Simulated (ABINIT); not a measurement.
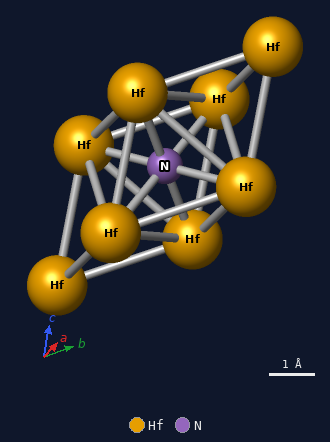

Fig. 1: The input geometry (ball-and-stick view of the reduced cell, seen at an oblique angle). An atom can appear more than once, as a periodic image. Near neighbours in the periodic cell (some may lie outside the picture): Hf has 12 Hf at 3.17 to 3.21 Å and 6 N at 2.26 Å; N has 6 Hf at 2.26 Å.

Geometry relaxation, with input and output: HfN

- system: HfN (Immm, 2 atoms in the cell)
- method: Kohn-Sham DFT of a periodic cell, PBE, JTH PAW PBE v2.0, no spin polarisation (ABINIT 10.8.3)

The structure derives from an entry of the Crystallography Open Database. The geometry was changed: shear strain of 1 %.

Input
```
# Pseudopotentials
pp_dirpath "./"
pseudos "Hf.GGA_PBE-JTH.xml, N.GGA_PBE-JTH.xml"

# Structure
acell 3*1.0 Angstrom
rprim
     0.0112800000     2.2560000000     2.2560000000
     2.2560000000     0.0112800000     2.2560000000
     2.2672800000     2.2672800000     0.0000000000
ntypat 2
znucl 72 7
natom 2
typat 1 2
xcart
     0.0000000000     0.0000000000     0.0000000000
     2.2672800000     2.2672800000     2.2560000000 Angstrom
chkprim 0
chksymtnons 0
tolsym 1.0e-6

# Plane-wave basis
ecut 26.0
pawecutdg 48.0
pawxcdev 0

# k points
kptopt 1
ngkpt 6 6 6
nshiftk 1
shiftk 0.0 0.0 0.0

# Exchange and correlation
ixc 11

# Bands and occupations
nband 13
occopt 3
tsmear 0.05 eV

# SCF cycle
nstep 100
tolvrs 1.0e-9

# Output
iomode 3
prtwf 0
prtden 0
prteig 0
prtebands 0
enunit 1

# Relaxation
ionmov 3
ntime 60
tolmxf 5.0e-5
```

Hardware: 1 thread of Arm Neoverse N1, 24 GiB of memory available, shared host.

Launched with:
```bash
abinit run.abi > log 2>&1
```

Output
```
.Version 10.8.3 of ABINIT
 Symmetries : space group Im m m (# 71); Bravais oI (body-center ortho.)
================================================================================
 Values of the parameters that define the memory need of the present run
     intxc =       0    ionmov =       3      iscf =      17    lmnmax =      18
     lnmax =       6     mgfft =      30  mpssoang =       3    mqgrid =    3001
     natom =       2  nloc_mem =       2    nspden =       1   nspinor =       1
    nsppol =       1      nsym =       8    n1xccc =       1    ntypat =       2
    occopt =       3   xclevel =       2
       mpw =         998          nfft =       27000          nkpt =          46
 PAW method is used; the additional fine FFT grid is defined by:
   mgfftf=        40    nfftf =     64000
================================================================================
================================================================================

--------------------------------------------------------------------------------
------------- Echo of variables that govern the present computation ------------
--------------------------------------------------------------------------------
 -outvars: echo values of preprocessed input variables --------
            acell      1.8897261259E+00  1.8897261259E+00  1.8897261259E+00 Bohr
              amu      1.78490000E+02  1.40067400E+01
          chkprim           0
      chksymtnons           0
             ecut      2.60000000E+01 Hartree
           enunit           1
           ionmov           3
              ixc          11
         kptrlatt        6    0    0      0    6    0      0    0    6
          kptrlen      3.59937662E+01
            natom           2
            nband          13
            ngfft          30      30      30
          ngfftdg          40      40      40
             nkpt          46
            nstep         100
             nsym           8
            ntime          60
           ntypat           2
           occopt           3
        pawecutdg      4.80000000E+01 Hartree
         pawxcdev           0
           prtden           0
        prtebands           0
           prteig           0
            prtwf           0
            rprim      1.1280000000E-02  2.2560000000E+00  2.2560000000E+00
                       2.2560000000E+00  1.1280000000E-02  2.2560000000E+00
                       2.2672800000E+00  2.2672800000E+00  0.0000000000E+00
          spgroup          71
           tolsym      1.00000000E-06
           tolvrs      1.00000000E-09
           tsmear      1.83746611E-03 Hartree
            typat      1  2
           useylm           1
           xangst      0.0000000000E+00  0.0000000000E+00  0.0000000000E+00
                       2.2672800000E+00  2.2672800000E+00  2.2560000000E+00
            xcart      0.0000000000E+00  0.0000000000E+00  0.0000000000E+00
                       4.2845382507E+00  4.2845382507E+00  4.2632221400E+00
             xred      0.0000000000E+00  0.0000000000E+00  0.0000000000E+00
                       5.0000000000E-01  5.0000000000E-01  5.0000000000E-01
            znucl       72.00000    7.00000

================================================================================

 chkinp: Checking input parameters for consistency.

================================================================================
== DATASET  1 ==================================================================

--- !DatasetInfo
iteration_state: {dtset: 1, }
dimensions: {natom: 2, nkpt: 46, mband: 13, nsppol: 1, nspinor: 1, nspden: 1, mpw: 998, }
cutoff_energies: {ecut:  26.0, pawecutdg:  48.0, }
electrons: {nelect:   1.70000000E+01, charge:   0.00000000E+00, occopt:   3.00000000E+00, tsmear:   1.83746611E-03, }
meta: {optdriver: 0, ionmov: 3, optcell: 0, iscf: 17, paral_kgb: 0, }
...

 Exchange-correlation functional for the present dataset will be:
  GGA: Perdew-Burke-Ernzerhof functional - ixc=11
  J.P.Perdew, K.Burke, M.Ernzerhof, PRL 77, 3865 (1996)

 Real(R)+Recip(G) space primitive vectors, cartesian coordinates (Bohr,Bohr^-1):
 R(1)=  0.0213161  4.2632221  4.2632221  G(1)= -0.1178715  0.1178715  0.1172822
 R(2)=  4.2632221  0.0213161  4.2632221  G(2)=  0.1178715 -0.1178715  0.1172822
 R(3)=  4.2845383  4.2845383  0.0000000  G(3)=  0.1166987  0.1166987 -0.1172822
 Unit cell volume ucvol=  1.5496479E+02 bohr^3
 Angles (23,13,12)=  5.98346712E+01  5.98346712E+01  5.96690667E+01 degrees

 Coarse grid specifications (used for wave-functions):

 getcut: wavevector=  0.0000  0.0000  0.0000  ngfft=  30  30  30
         ecut(hartree)=     26.000   => boxcut(ratio)=   2.15942

 Fine grid specifications (used for densities):

 getcut: wavevector=  0.0000  0.0000  0.0000  ngfft=  40  40  40
         ecut(hartree)=     48.000   => boxcut(ratio)=   2.11668

--- Pseudopotential description ------------------------------------------------
- pspini: atom type   1  psp file is ./Hf.GGA_PBE-JTH.xml
 Pseudopotential format is: paw10
 basis_size (lnmax)=  6 (lmn_size= 18), orbitals=   0   0   1   1   2   2
 Spheres core radius: rc_sph= 2.41119446
 Shapefunction is SIN type: shapef(r)=[sin(pi*r/rshp)/(pi*r/rshp)]**2
 Radius for shape functions =  2.41119446
 Compensation charge density is not taken into account in XC energy/potential

- pspini: atom type   2  psp file is ./N.GGA_PBE-JTH.xml
 Pseudopotential format is: paw10
 basis_size (lnmax)=  4 (lmn_size=  8), orbitals=   0   0   1   1
 Spheres core radius: rc_sph= 1.20497474
 Shapefunction is SIN type: shapef(r)=[sin(pi*r/rshp)/(pi*r/rshp)]**2
 Radius for shape functions =  1.00243812
 Compensation charge density is not taken into account in XC energy/potential

   1.63067352E+03                                ecore*ucvol(ha*bohr**3)
--------------------------------------------------------------------------------

================================================================================

=== [ionmov= 3] Broyden-Fletcher-Goldfarb-Shanno method (forces,Tot energy)
================================================================================

--- Iteration: ( 1/60) Internal Cycle: (1/1)
--------------------------------------------------------------------------------

---SELF-CONSISTENT-FIELD CONVERGENCE--------------------------------------------

--- !BeginCycle
iteration_state: {dtset: 1, itime: 1, icycle: 1, }
solver: {iscf: 17, nstep: 100, nline: 4, wfoptalg: 10, }
tolerances: {tolvrs: 1.00E-09, }
...

     iter   Etot(hartree)      deltaE(h)  residm     nres2
 ETOT  1  -58.824523982605    -5.882E+01 3.876E+00 4.545E+00
 ETOT  2  -60.217535685889    -1.393E+00 1.537E-01 1.233E+01
 ETOT  3  -60.208069152913     9.467E-03 1.003E-01 7.414E+00
 ETOT  4  -60.191679046483     1.639E-02 1.157E-02 5.180E-01
 ETOT  5  -60.193059627964    -1.381E-03 5.221E-03 8.787E-02
 ETOT  6  -60.192942489131     1.171E-04 2.298E-03 1.382E-02
 ETOT  7  -60.192938319585     4.170E-06 1.075E-03 1.794E-02
 ETOT  8  -60.192923800938     1.452E-05 4.222E-04 1.830E-03
 ETOT  9  -60.192920932880     2.868E-06 3.003E-04 9.865E-05
 ETOT 10  -60.192920971415    -3.854E-08 7.624E-05 6.216E-05
 ETOT 11  -60.192920915847     5.557E-08 7.636E-05 1.594E-05
 ETOT 12  -60.192920907173     8.674E-09 1.761E-05 4.397E-06
 ETOT 13  -60.192920904030     3.143E-09 2.356E-05 1.463E-06
 ETOT 14  -60.192920902690     1.340E-09 9.454E-06 3.161E-09
 ETOT 15  -60.192920902743    -5.213E-11 1.461E-05 6.746E-10

 At SCF step   15       nres2   =  6.75E-10 < tolvrs=  1.00E-09 =>converged.

 Cartesian components of stress tensor (hartree/bohr^3)
  sigma(1 1)= -1.58660853E-04  sigma(3 2)=  0.00000000E+00
  sigma(2 2)= -1.58660853E-04  sigma(3 1)=  0.00000000E+00
  sigma(3 3)= -1.57252527E-04  sigma(2 1)=  5.37348350E-05

--- !ResultsGS
iteration_state: {dtset: 1, itime: 1, icycle: 1, }
comment   : Summary of ground state results
lattice_vectors:
- [  0.0213161,   4.2632221,   4.2632221, ]
- [  4.2632221,   0.0213161,   4.2632221, ]
- [  4.2845383,   4.2845383,   0.0000000, ]
lattice_lengths: [   6.02914,    6.02914,    6.05925, ]
lattice_angles: [ 59.835,  59.835,  59.669, ] # degrees, (23, 13, 12)
lattice_volume:   1.5496479E+02
convergence: {deltae: -5.213E-11, res2:  6.746E-10, residm:  1.461E-05, diffor: null, }
etotal    :  -6.01929209E+01
entropy   :   0.00000000E+00
fermie    :   9.63467828E-02
cartesian_stress_tensor: # hartree/bohr^3
- [ -1.58660853E-04,   5.37348350E-05,   0.00000000E+00, ]
- [  5.37348350E-05,  -1.58660853E-04,   0.00000000E+00, ]
- [  0.00000000E+00,   0.00000000E+00,  -1.57252527E-04, ]
pressure_GPa:   4.6542E+00
xred      :
- [  0.0000E+00,   0.0000E+00,   0.0000E+00, Hf]
- [  5.0000E-01,   5.0000E-01,   5.0000E-01,  N]
cartesian_forces: # hartree/bohr
- [ -0.00000000E+00,  -0.00000000E+00,  -0.00000000E+00, ]
- [ -0.00000000E+00,  -0.00000000E+00,  -0.00000000E+00, ]
force_length_stats: {min:   0.00000000E+00, max:   0.00000000E+00, mean:   0.00000000E+00, }
...

 Integrated electronic density in atomic spheres:
 ------------------------------------------------
 Atom  Sphere_radius  Integrated_density
    1        2.41119          9.67950339
    2        1.20497          2.57888957

---OUTPUT-----------------------------------------------------------------------

 Cartesian coordinates (xcart) [bohr]
  0.00000000000000E+00  0.00000000000000E+00  0.00000000000000E+00
  4.28453825074820E+00  4.28453825074820E+00  4.26322214004796E+00
 Reduced coordinates (xred)
  0.00000000000000E+00  0.00000000000000E+00  0.00000000000000E+00
  5.00000000000000E-01  5.00000000000000E-01  5.00000000000000E-01
 Cartesian forces (fcart) [Ha/bohr]; max,rms= 0.00000E+00 0.00000E+00 (free atoms)
 -0.00000000000000E+00 -0.00000000000000E+00 -0.00000000000000E+00
 -0.00000000000000E+00 -0.00000000000000E+00 -0.00000000000000E+00
 Gradient of E wrt nuclear positions in reduced coordinates (gred)
  0.00000000000000E+00  0.00000000000000E+00  0.00000000000000E+00
  0.00000000000000E+00  0.00000000000000E+00  0.00000000000000E+00
 Total energy (etotal) [Ha]= -6.01929209027426E+01

 At Broyd/MD step   1, gradients are converged :
  max grad (force/stress) = 0.0000E+00 < tolmxf= 5.0000E-05 ha/bohr (free atoms)

================================================================================

 ----iterations are completed or convergence reached----

 Mean square residual over all n,k,spin=   61.714E-09; max=  14.607E-06
 reduced coordinates (array xred) for    2 atoms
       0.000000000000      0.000000000000      0.000000000000
       0.500000000000      0.500000000000      0.500000000000
 rms dE/dt=  0.0000E+00; max dE/dt=  0.0000E+00; dE/dt below (all hartree)
    1       0.000000000000      0.000000000000      0.000000000000
    2       0.000000000000      0.000000000000      0.000000000000

 cartesian coordinates (angstrom) at end:
    1      0.00000000000000     0.00000000000000     0.00000000000000
    2      2.26728000000000     2.26728000000000     2.25600000000000

 cartesian forces (hartree/bohr) at end:
    1     -0.00000000000000    -0.00000000000000    -0.00000000000000
    2     -0.00000000000000    -0.00000000000000    -0.00000000000000
 frms,max,avg= 0.0000000E+00 0.0000000E+00   0.000E+00  0.000E+00  0.000E+00 h/b

 cartesian forces (eV/Angstrom) at end:
    1     -0.00000000000000    -0.00000000000000    -0.00000000000000
    2     -0.00000000000000    -0.00000000000000    -0.00000000000000
 frms,max,avg= 0.0000000E+00 0.0000000E+00   0.000E+00  0.000E+00  0.000E+00 e/A
 length scales=  1.889726125908  1.889726125908  1.889726125908 bohr
              =  1.000000000000  1.000000000000  1.000000000000 angstroms
 Fermi (or HOMO) energy (eV) =   2.62173   Average Vxc (eV)= -12.88253
 Eigenvalues (   eV  ) for nkpt=  46  k points:
 kpt#   1, nband= 13, wtk=  0.00463, kpt=  0.0000  0.0000  0.0000 (reduced coord)
 -60.28742  -28.67572  -28.66800  -28.66026  -15.05844   -0.58288   -0.55709   -0.52994
   2.02828    2.10220    2.18691    4.29599    4.43940
 prteigrs : prtvol=0 or 1, do not print more k-points.

--- !EnergyTerms
iteration_state     : {dtset: 1, itime: 1, icycle: 1, }
comment             : Components of total free energy in Hartree
kinetic             :  1.13961354611287E+01
hartree             :  6.05881840786755E+00
xc                  : -1.18200837654372E+01
Ewald energy        : -5.31064759123135E+01
psp_core            :  1.05228648382476E+01
local_psp           : -4.40137522438365E+00
PAW spherical_terms : -1.88427173915861E+01
internal            : -6.01928335864767E+01
'-kT*entropy'       : -8.38152622636113E-05
total_energy        : -6.01929174017389E+01
total_energy_eV     : -1.63793272469115E+03
...

--- !EnergyTermsDC
iteration_state     : {dtset: 1, itime: 1, icycle: 1, }
comment             : '"Double-counting" decomposition of free energy'
band_energy         : -1.25027035081236E+01
Ewald energy        : -5.31064759123135E+01
psp_core            :  1.05228648382476E+01
xc_dc               : -1.06470254801187E+01
PAW spherical_terms :  5.54050297482799E+00
internal            : -6.01928370874803E+01
'-kT*entropy'       : -8.38152622636113E-05
total_energy_dc     : -6.01929209027426E+01
total_energy_dc_eV  : -1.63793281995831E+03
...

--- !EnergyTermsWithPAWCore
iteration_state     : {dtset: 1, itime: 1, icycle: 1, }
comment             : 'Components of total free energy, including PAW core contributions'
Total energy        : -1.51333746032175E+04
Total energy DC     : -1.51333746067185E+04
Total energy (eV)   : -4.11800101533270E+05
Total energy DC (eV): -4.11800101628537E+05
...

 Cartesian components of stress tensor (hartree/bohr^3)
  sigma(1 1)= -1.58660853E-04  sigma(3 2)=  0.00000000E+00
  sigma(2 2)= -1.58660853E-04  sigma(3 1)=  0.00000000E+00
  sigma(3 3)= -1.57252527E-04  sigma(2 1)=  5.37348350E-05

-Cartesian components of stress tensor (GPa)         [Pressure=  4.6542E+00 GPa]
- sigma(1 1)= -4.66796345E+00  sigma(3 2)=  0.00000000E+00
- sigma(2 2)= -4.66796345E+00  sigma(3 1)=  0.00000000E+00
- sigma(3 3)= -4.62652906E+00  sigma(2 1)=  1.58093343E+00

== END DATASET(S) ==============================================================
================================================================================

 -outvars: echo values of variables after computation  --------
            acell      1.8897261259E+00  1.8897261259E+00  1.8897261259E+00 Bohr
           etotal     -6.0192920903E+01
            fcart     -0.0000000000E+00 -0.0000000000E+00 -0.0000000000E+00
                      -0.0000000000E+00 -0.0000000000E+00 -0.0000000000E+00
            rprim      1.1280000000E-02  2.2560000000E+00  2.2560000000E+00
                       2.2560000000E+00  1.1280000000E-02  2.2560000000E+00
                       2.2672800000E+00  2.2672800000E+00  0.0000000000E+00
           strten     -1.5866085266E-04 -1.5866085266E-04 -1.5725252664E-04
                       0.0000000000E+00  0.0000000000E+00  5.3734835029E-05
           xangst      0.0000000000E+00  0.0000000000E+00  0.0000000000E+00
                       2.2672800000E+00  2.2672800000E+00  2.2560000000E+00
             xred      0.0000000000E+00  0.0000000000E+00  0.0000000000E+00
                       5.0000000000E-01  5.0000000000E-01  5.0000000000E-01
 Calculation completed.
```

Results in brief

```json
{"quantity": "outcome", "value": "converged"}
{"quantity": "space group (tolerance 0.01 Å)", "value": "Immm (71)"}
{"quantity": "electrons treated", "value": "17"}
{"quantity": "free energy", "value": "−1637.9328 eV"}
{"quantity": "Fermi energy", "value": "2.622 eV"}
{"quantity": "gap on the k-point mesh", "value": "none (metallic)"}
{"quantity": "pressure", "value": "4.65 GPa"}
{"quantity": "final volume", "value": "22.96 Å³"}
{"quantity": "largest force (length of the vector)", "value": "under 0.001 eV/Å"}
{"quantity": "wall time", "value": "42 s"}
{"quantity": "peak memory", "value": "0.13 GiB"}
```

Notes

Spin–orbit coupling is left out, which matters for Hf. The cell holds an odd number of electrons but the run has no spin polarisation.
